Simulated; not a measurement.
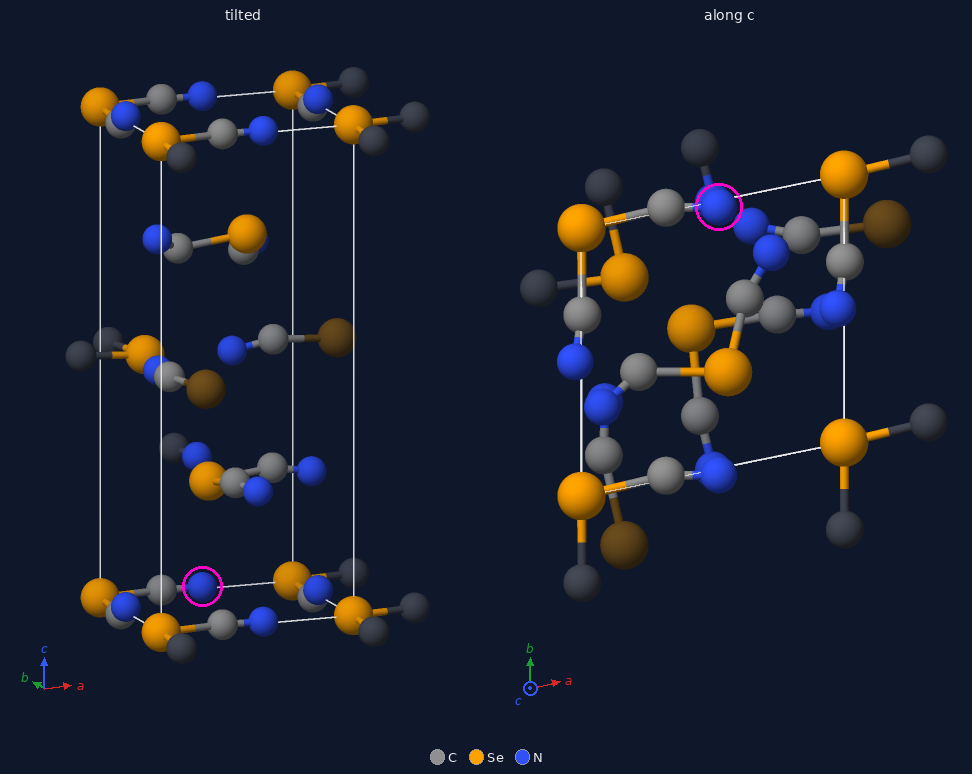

View slightly off an axis and along the c axis, drawn as a ball-and-stick model. The unit cell is drawn as a box. Every bond is drawn to its end, so some atoms lie outside the box, in fainter colours.

Edges and angles: a = 5.884 Å, b = 5.884 Å, c = 13.476 Å, α = 90.00°, β = 90.00°, γ = 78.52°.

Bonds shown: C–N up to 1.71 Å, C–Se up to 2.27 Å (cut-off distances).

The composition is C2SeN2.

Which atoms are bonded to C?

Each C has one Se and one N (about 1.8 to 2.0 Å to Se, 1.1 to 1.2 Å to N).

What element is marked by the ring, and how is it coordinated?

It is a nitrogen atom, bonded to one C at about 1.2 Å.

Give the coordination environment of Se.

Each Se has two C in a bent arrangement at about 1.8 to 2.0 Å.

How do the bonded atoms link up through the crystal?

The bonds build separate C2SeN2 groups.

Its origin is a structure listed in the Materials Project. The cell is a frame of a molecular-dynamics run on it. It was run through an electronic-structure code as a DFT input.

At this level of theory the cell isn't at rest (force components up to 8.0 eV/Å), so its distances can differ from those at equilibrium, the more so the softer the solid.
